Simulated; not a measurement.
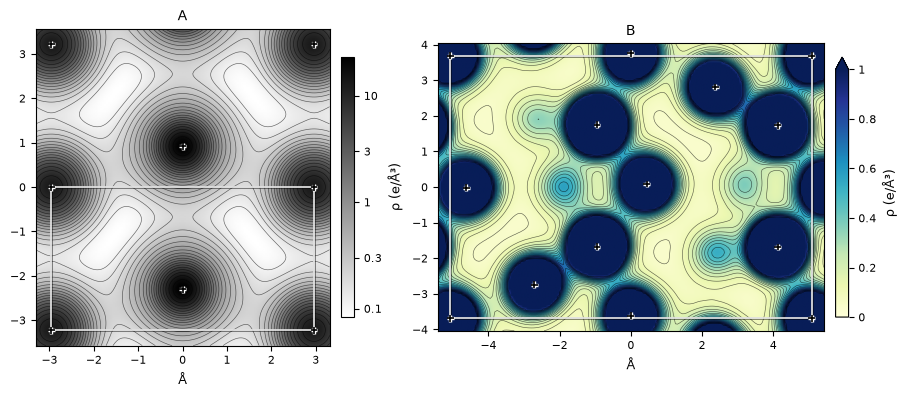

The valence charge density (pseudo) of 2 systems, each on a plane through atoms (crosses mark nuclei in the plane).

Computed with DFT PBE, scalar-relativistic, plane waves, PAW.

System 1: InSb, the (010) plane of the conventional cell. Space group Pmmn; a cell that goes back to a database of computed crystals (as listed there, or changed since), not necessarily the ambient phase.

```cif
data_structure
_symmetry_space_group_name_H-M 'P 1'
_symmetry_Int_Tables_number 1
_cell_length_a 5.9204
_cell_length_b 5.9380
_cell_length_c 3.2225
_cell_angle_alpha 90.000
_cell_angle_beta 90.000
_cell_angle_gamma 90.000
_cell_volume 113.29
loop_
_atom_site_label
_atom_site_type_symbol
_atom_site_fract_x
_atom_site_fract_y
_atom_site_fract_z
_atom_site_occupancy
In1 In 0.00000 0.00000 0.00881 1
In2 In 0.50000 0.50000 0.99120 1
Sb1 Sb 0.00000 0.50000 0.27700 1
Sb2 Sb 0.50000 0.00000 0.72300 1
```

System 2: ZrO2, the (101̄) plane of the conventional cell. Space group Pbca; a cell that goes back to a database of computed crystals (as listed there, or changed since), not necessarily the ambient phase.

Question: Which map belongs to which system?

Answer: Panel A is system 1, InSb: the plane holds In and Sb. In–Sb (3.10 Å): the density is about 0.22 e/Å³ at the midpoint. Panel B is system 2, ZrO2: the plane holds Zr and O. Zr–O (2.06 Å): the density is about 0.75 e/Å³ at the midpoint.

Wall times: PBE single point (4 atoms), 55 s on one thread; PBE cell relaxation (24 atoms), 5.8 min on 4 threads. They ran on Intel Xeon at 2.7 GHz. Launch command of the longer: `dft run input.yaml --threads 4 --pin off --max-ram 10240MiB --backend cpu --events-out ev --progress --plain --runs-dir out`. Each time covers all that its run computed. The hosts were shared with other jobs. The program was a development build.
